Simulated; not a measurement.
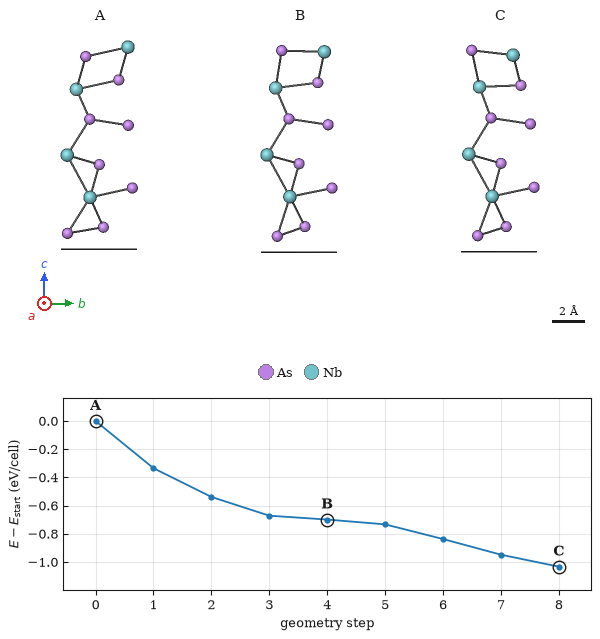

Frames of a relaxation of a slab of composition NbAs2 (cut from the C2/m phase), marked on the history of the run. A ball-and-stick model of the 2 × 1 repeat of the cell, outlined in the plane, without the vacuum, seen along the a axis.

Case: (0 0 1) slab, atoms relaxed. The slab is the (0 0 1) face of NbAs2.

All numbers below come from an electronic-structure code, DFT PBEsol, scalar-relativistic, plane waves, PAW.

Input
```yaml
crystal:
  lattice:
    - [3.3613228702, 0.0, 0.0]
    - [-1.6806614351, 4.6665248464, 0.0]
    - [0.0, 0.0, 26.6759908902]
  atoms:
    - { symbol: As, position: [0.5565815608, 0.0764959661, 0.281151693] }
    - { symbol: As, position: [0.2973273575, 0.5579875593, 0.2955107375] }
    - { symbol: Nb, position: [0.7081597876, 0.379652773, 0.3656120044] }
    - { symbol: As, position: [0.9922286132, 0.9477911842, 0.3878079882] }
    - { symbol: As, position: [0.2703000731, 0.5039341039, 0.4427533827] }
    - { symbol: Nb, position: [0.5543696586, 0.0720725151, 0.4649493665] }
    - { symbol: As, position: [0.9652024422, 0.8937377287, 0.5350506335] }
    - { symbol: As, position: [0.7059482388, 0.375229322, 0.549409678] }
    - { symbol: Nb, position: [0.116780669, 0.1968945357, 0.6195109449] }
    - { symbol: As, position: [0.4008494946, 0.7650329469, 0.6417069287] }
    - { symbol: As, position: [0.6789209544, 0.3211758666, 0.6966523233] }
    - { symbol: Nb, position: [0.96299054, 0.8893142778, 0.718848307] }
basis:
  ecutwfc: 420
kpoints:
  mp_grid: { grid: [11, 8, 1] }
hamiltonian:
  xc: pbesol
scf:
  occupations: { method: gaussian, width: 0.1 }
output:
  forces: true
  eigenvalues: true
relax:
  adjacent_minimum: "off"
  f_tol: 0.02
  max_steps: 60
efield:
  axis: 3
  dipole_correction: true
  ramp_width: 0.04
```

Command:
```bash
dft run input.yaml --threads 1 --pin off --max-ram 2560MiB --backend cpu --events-out ev --progress --plain --runs-dir out
```

### Describe the path.

The run was cut off at its time limit before the relaxation converged, so the last structure is only a point on the way. The largest move relative to the structure's centre is that of Nb12, 1.06 Å at 62° to the normal (−c side). By element the largest moves are Nb 1.06 Å, As 0.96 Å. The cell doesn't change. Near-neighbour distances that change, for instance: As10–As11 3.044 → 4.139 Å, As1–As2 2.450 → 2.935 Å, As7–As10 3.359 → 3.005 Å, As1–As2 (another image) 2.832 → 2.518 Å. Among the angles between lasting bonds that change: Nb9–Nb12–As11 105.9° → 148.8°, As10–Nb12–As11 68.1° → 105.9°, Nb9–As11–Nb12 111.9° → 74.9°. Over 8 geometry steps the energy falls by 1.033 eV per cell of the calculation. The largest force component goes from 1.4 to 0.55 eV/Å. Cost: 40 min on 1 thread of Arm Neoverse V2 (shared host), peak memory 1.5 GiB. From step 0 to 4: As1 moves most (0.64 Å), energy −0.699 eV per cell of the calculation. From step 4 to 8: Nb12 moves most (0.74 Å), energy −0.334 eV per cell of the calculation.
